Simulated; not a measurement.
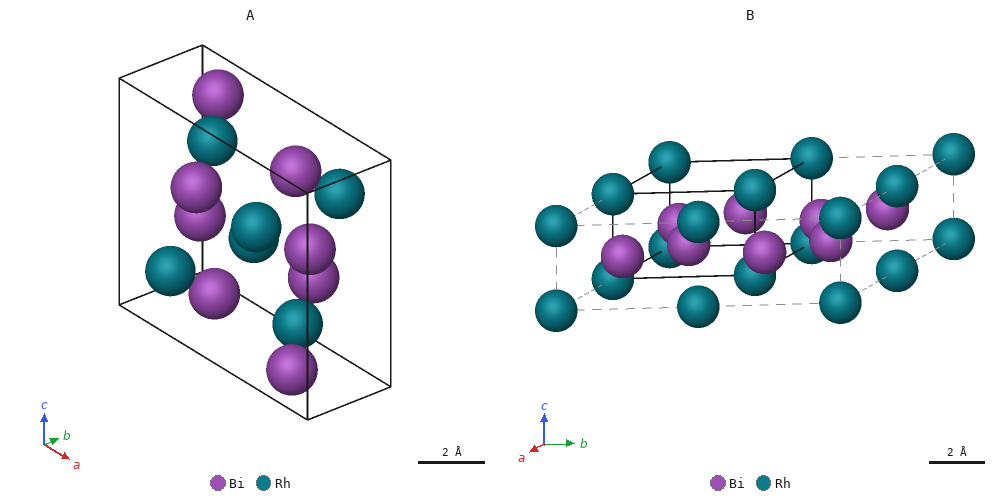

Two structures of Bi₂Rh, each relaxed to rest (conventional cells in solid outline, small ones repeated, not to one scale). Method: DFT PBE, scalar-relativistic, plane waves, PAW, without spin polarisation.

Characterise the two forms.

A: 12 atoms a cell on a primitive monoclinic lattice, P2_1/c. B: AlB₂ type, P6/mmm.

Which polymorph is favoured?

A is lower, by 779 meV/atom at this level of theory (energies at zero smearing). Volumes: A 25.4, B 25.1 Å³/atom.

One or both may be structure types tried for this composition rather than known phases.

Run times: of two timed runs behind this (PBE cell relaxation), the shorter took 34 s of wall time and the longer 97 s, on 1 to 4 threads of Intel Xeon 6975P-C (Granite Rapids). Shared hosts; development build.
